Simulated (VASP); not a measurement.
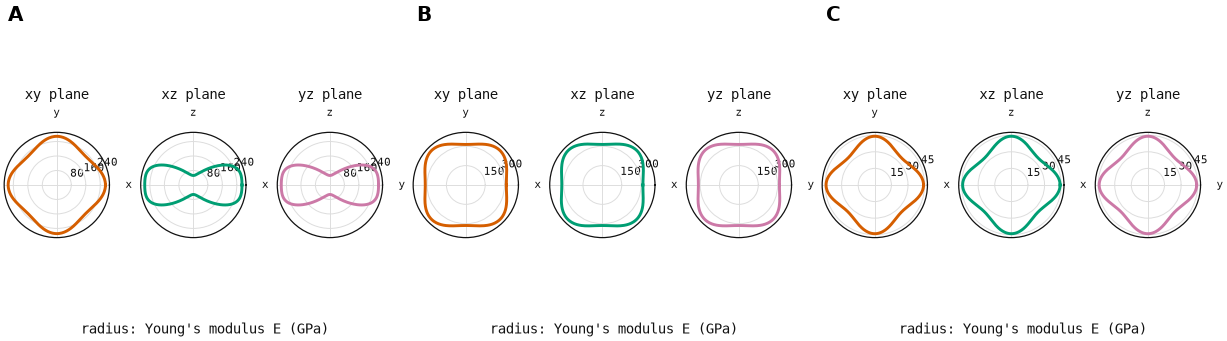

Each panel shows the Young's modulus as a function of direction in the xy, xz and yz planes for one of these solids: BP, F-43m (No. 216), 11.7 Å³/atom; KNbO₃, P4mm (No. 99), 13.4 Å³/atom; NaCl, Fm-3m (No. 225), 23.1 Å³/atom.

How it was computed, with VASP 6.6.1: plane-wave DFT, no spin polarisation; elastic constants in Voigt order on the axes of the given cell. Level: PBE.

Which panel belongs to which solid?

Answer. A is KNbO₃ (E along x, y, z: 269, 269, 52.4 GPa); B is BP (E along x, y, z: 314, 314, 314 GPa); C is NaCl (E along x, y, z: 44.1, 44.1, 44.1 GPa).

For KNbO₃, limits of the calculation: imaginary modes.

Timing: 3 timed runs behind this (inputs of 2 to 5 atoms) took 15 to 18 min of wall time each, on one MPI rank of various AMD EPYC and Intel Xeon processors. The hosts were shared, so the times are rough.
